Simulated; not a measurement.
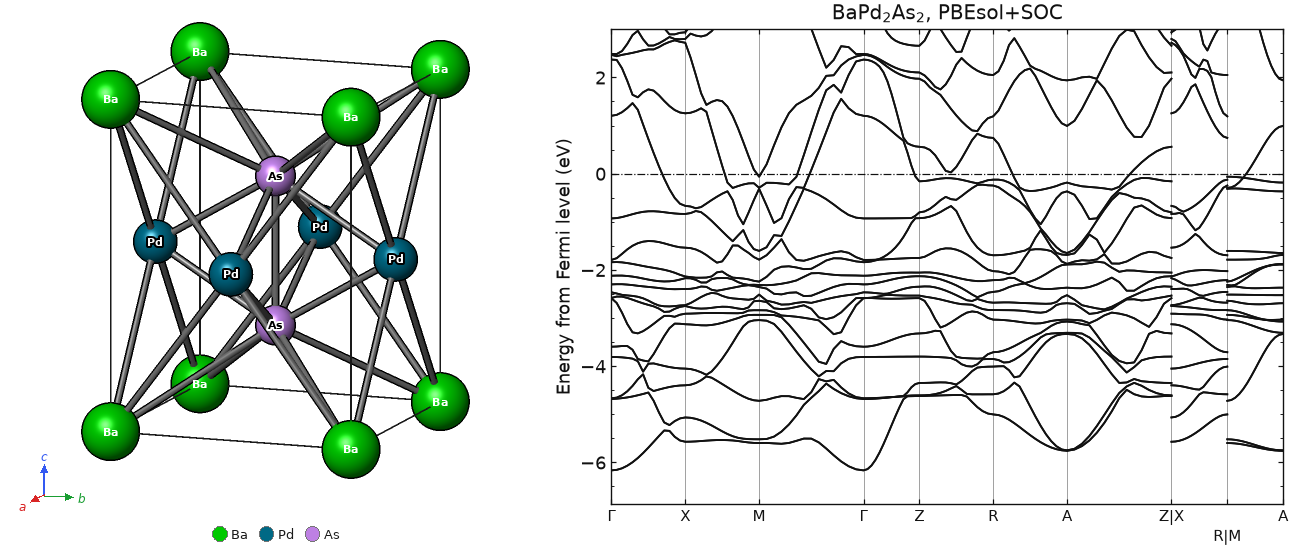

Band structure, beside the structure. Energies are counted from the Fermi level.

The input:

```yaml
crystal:
  lattice:
    - [4.37614244, 0.0, 0.0]
    - [0.0, 4.37614244, 0.0]
    - [0.0, 0.0, 5.78547594]
  atoms:
    - { symbol: Ba, position: [0.0, 0.0, 0.0] }
    - { symbol: Pd, position: [0.0, 0.5, 0.5] }
    - { symbol: Pd, position: [0.5, 0.0, 0.5] }
    - { symbol: As, position: [0.5, 0.5, 0.27529316] }
    - { symbol: As, position: [0.5, 0.5, 0.72470684] }
hamiltonian:
  xc: pbesol
  pseudopotentials: { kind: paw_fr }
magnetization:
  noncollinear: true
  spin_orbit: true
kpoints:
  mp_grid: { grid: [5, 5, 4] }
  band_path:
    path:
      - [[0.0, 0.0, 0.0], [0.0, 0.5, 0.0], [0.5, 0.5, 0.0], [0.0, 0.0, 0.0], [0.0, 0.0, 0.5], [0.0, 0.5, 0.5], [0.5, 0.5, 0.5], [0.0, 0.0, 0.5]]
      - [[0.0, 0.5, 0.0], [0.0, 0.5, 0.5]]
      - [[0.5, 0.5, 0.0], [0.5, 0.5, 0.5]]
    npoints: 14
scf:
  occupations: { method: fermi_dirac, width: 0.05 }
  n_extra_bands: 12
output:
  forces: true
  stress: true
  eigenvalues: true
  fatbands: true
```

System: BaPd2As2, space group P4/mmm (No. 123), 5 atoms in the cell.

Method: PBEsol, built-in PAW, spin-orbit coupling, no magnetisation, 5×5×4 k mesh, 420 eV cutoff, Fermi-Dirac smearing of 0.05 eV.

> Metal, semiconductor or insulator?

A metal: bands cross the Fermi level along this path.

> Which levels at Z lie nearest to the Fermi level?

At Z the nearest levels lie 0.16 eV below and 0.56 eV above the Fermi level.

The PAW data sets were made with another functional. The k mesh is thin for a metal, so its Fermi level is uncertain. The cell is a database's computed one. Bands are joined in order of energy, so crossings between the computed points show as kinks or gaps.

Cost: the PBEsol band structure with spin-orbit coupling behind this (5 atoms in its input) took 11 min on 2 threads of AMD EPYC 7571, with a peak memory of 1.5 GiB. The command was `dft run input.yaml --threads 2 --pin off --max-ram 5632MiB --backend cpu --events-out ev --progress --plain --runs-dir out`. The host was shared with other jobs. The program was a development build.
